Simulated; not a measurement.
**CaZn₁₅Se₁₆ (cell with a defect): density, localisation and related maps**

Input file:

```
crystal:
  lattice:
    - [5.6332473133, -5.6332473133, 5.6332473133]
    - [-5.6332473133, 5.6332473133, 5.6332473133]
    - [-5.6332473133, -5.6332473133, -5.6332473133]
  atoms:
    - { symbol: Ca, position: [0.25, 0.75, 0.0] }
    - { symbol: Zn, position: [0.5, 0.75, 0.75] }
    - { symbol: Zn, position: [0.75, 0.75, 0.5] }
    - { symbol: Zn, position: [0.0, 0.0, 1.0] }
    - { symbol: Zn, position: [0.25, 0.0, 0.75] }
    - { symbol: Zn, position: [0.0, 0.75, 0.25] }
    - { symbol: Zn, position: [0.75, 0.25, 0.0] }
    - { symbol: Zn, position: [0.5, 0.0, 0.5] }
    - { symbol: Zn, position: [0.75, 0.0, 0.25] }
    - { symbol: Zn, position: [0.0, 0.25, 0.75] }
    - { symbol: Zn, position: [0.5, 0.5, 0.0] }
    - { symbol: Zn, position: [0.25, 0.25, 0.5] }
    - { symbol: Zn, position: [0.75, 0.5, 0.75] }
    - { symbol: Zn, position: [0.5, 0.25, 0.25] }
    - { symbol: Zn, position: [0.0, 0.5, 0.5] }
    - { symbol: Zn, position: [0.25, 0.5, 0.25] }
    - { symbol: Se, position: [0.25, 0.0, 0.0] }
    - { symbol: Se, position: [0.5, 0.0, 0.75] }
    - { symbol: Se, position: [0.75, 0.0, 0.5] }
    - { symbol: Se, position: [0.0, 0.25, 0.0] }
    - { symbol: Se, position: [0.25, 0.25, 0.75] }
    - { symbol: Se, position: [0.0, 0.0, 0.25] }
    - { symbol: Se, position: [0.75, 0.5, 0.0] }
    - { symbol: Se, position: [0.5, 0.25, 0.5] }
    - { symbol: Se, position: [0.75, 0.25, 0.25] }
    - { symbol: Se, position: [0.0, 0.5, 0.75] }
    - { symbol: Se, position: [0.5, 0.75, 0.0] }
    - { symbol: Se, position: [0.25, 0.5, 0.5] }
    - { symbol: Se, position: [0.75, 0.75, 0.75] }
    - { symbol: Se, position: [0.5, 0.5, 0.25] }
    - { symbol: Se, position: [0.0, 0.75, 0.5] }
    - { symbol: Se, position: [0.25, 0.75, 0.25] }
  host:
    lattice:
      - [0.0, 2.8166236567, 2.8166236567]
      - [2.8166236567, 0.0, 2.8166236567]
      - [2.8166236567, 2.8166236567, 0.0]
    atoms:
      - { symbol: Zn, position: [0.0, 0.0, 0.0] }
      - { symbol: Se, position: [0.75, 0.75, 0.75] }
basis:
  ecutwfc: 420
  xc_grid: 2
kpoints:
  mp_grid: { grid: [2, 2, 2], shift: [0.5, 0.5, 0.5] }
hamiltonian:
  xc: pbesol
scf:
  occupations: { method: gaussian, width: 0.02 }
output:
  forces: true
  stress: false
  eigenvalues: true
  charged_corrections: { defect_position: [0.25, 0.75, 0.0] }
  write_density: true
  write_potential: true
  elf: true
  volumetric_format: npy
relax:
  adjacent_minimum: "off"
  f_tol: 0.03
  max_steps: 40
```

Command:

```sh
dft run input.yaml --threads 8 --pin off --max-ram 16384MiB --backend cpu --events-out ev --progress --plain --runs-dir out
```

The fields are those of the run's last geometry, not of the input's.

These are results of an electronic-structure code, DFT PBEsol, scalar-relativistic, plane waves, PAW, not measurements.

The density is the valence pseudo-density of a PAW calculation; it isn't the true density close to the nuclei.

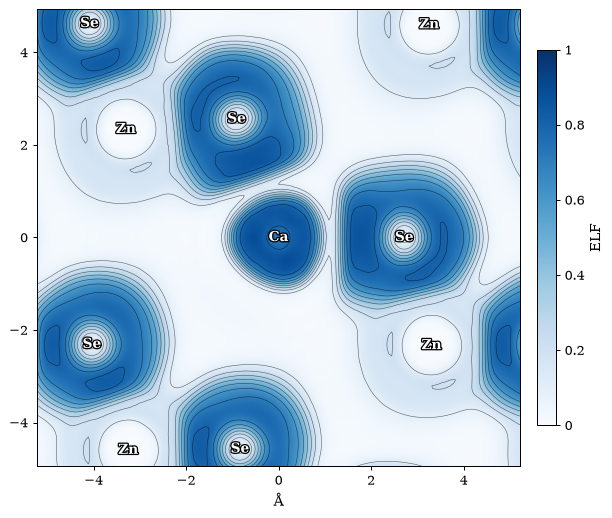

Figure 1. ELF on the (100) plane of the calculation cell.

Question: What does the map show?

Answer: The section cuts through Ca, Zn and Se sites.
Zn–Se (2.41 Å): the ELF is about 0.55 at the midpoint.
Ca–Se (2.72 Å): the ELF is about 0.45 at the midpoint: an ionic contact with no shared pair.
The features right at Ca lie inside the PAW spheres, where the map follows smoothed inner orbitals and isn't to be read closely.

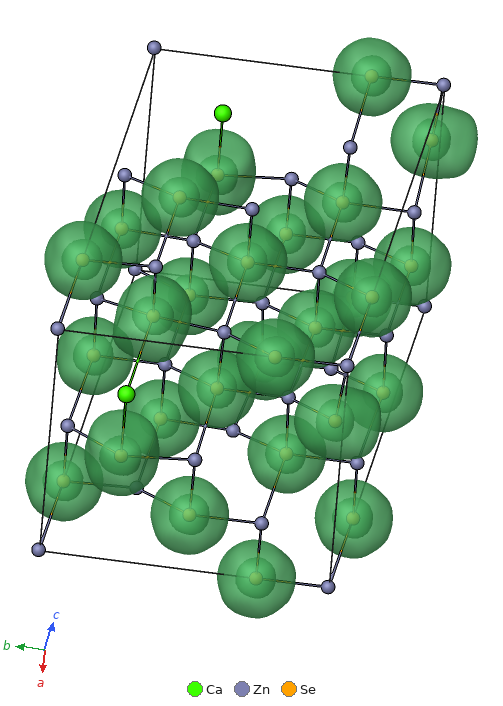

Figure 2. Isosurface of the electron localisation function at 0.7 (green), seen at an oblique angle. Core shells and regions of very low density are left out. Sticks mark near contacts.

Question: Describe the localisation domains.

Answer: The surface consists of 16 regions wrapped around Se (the valence shell of each), counted in one cell of 32 atoms. Regions shared between cells count once.

Question: Metal or insulator at this level of theory?

Answer: It is gapped, with a Kohn–Sham gap of 3.1 eV on the k-point mesh (the band edges may lie off the mesh, which would make the gap smaller).

The PBEsol relaxation behind this (32 atoms in its input) took 52 s of wall time on 8 threads of Arm Neoverse V1, with a peak memory of 2.2 GiB. The machine was shared, so the time is rough. The program was a development build.
